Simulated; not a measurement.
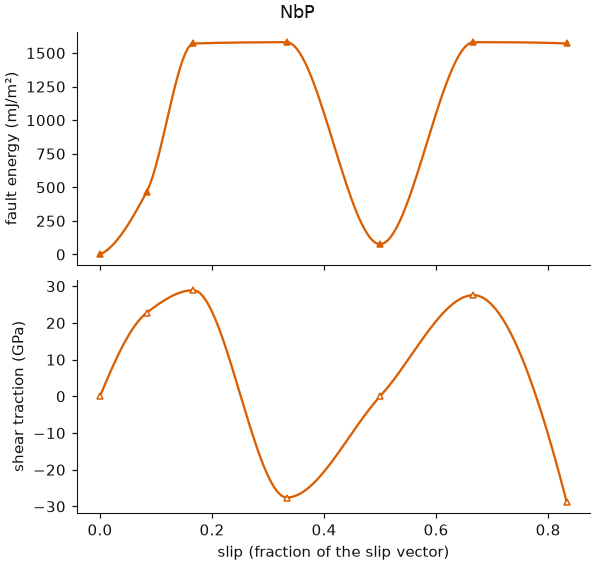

Method: rigid slide of a crystal across a plane by tilting cell vector c, one fault a cell, unrelaxed, by plane-wave density functional theory with PAW datasets, free energies less that of the undisturbed cell; scalar-relativistic. Level: PBEsol, no spin polarisation.

```
          setting                                        value
      wave cutoff                                       420 eV
           k mesh                                      14×14×4
      occupations                                     Gaussian
   smearing width                                      0.15 eV
          k shift                       (0, 0, 0) (mesh steps)
            start                                      relaxed
height of the cut                0 (fraction of cell vector c)
      slip vector  (1, -1) (multiples of cell vectors a and b)
```

Starting cell:
```yaml
crystal:
  lattice:
    - [-3.32025, 0.00000, 0.00000]
    - [0.00000, -3.32025, 0.00000]
    - [0.00000, 0.00000, 11.29039]
  atoms:
    - { symbol: Nb, position: [0.00000, 0.00000, 0.58389] }
    - { symbol: Nb, position: [0.50000, 0.50000, 0.08389] }
    - { symbol: Nb, position: [0.50000, 0.00000, 0.33389] }
    - { symbol: Nb, position: [0.00000, 0.50000, 0.83389] }
    - { symbol: P, position: [0.00000, 0.00000, 0.16614] }
    - { symbol: P, position: [0.50000, 0.50000, 0.66614] }
    - { symbol: P, position: [0.00000, 0.50000, 0.41614] }
    - { symbol: P, position: [0.50000, 0.00000, 0.91614] }
```

Fault energy and shear traction against slip for NbP, space group I4_1md (No. 109).

The points at slip 0.6667 and 0.8333 follow from computed ones by symmetry.

The highest fault energy among the points, a lower bound to the barrier to rigid slip along this vector, is 1580 mJ/m² at slip 0.333; a local minimum of 76.4 mJ/m² at slip 0.5 lies on this line, which needn't make it a metastable fault. The shear traction goes from 0.00 GPa at slip 0.0000 to −28.92 GPa at 0.8333, not monotonically, with a high of 28.92 GPa at 0.1667.

Cost: 5 of the runs behind this (PBEsol single point; inputs of 8 atoms) needed 18 to 74 s of wall time each (median 52 s), on 2 threads of Intel Xeon Platinum 8488C (Sapphire Rapids). Launch command: `dft run input.yaml --threads 2 --pin off --max-ram 5120MiB --backend cpu --events-out ev --progress --plain --runs-dir out`. The hosts were shared with other jobs. The program was a development build.
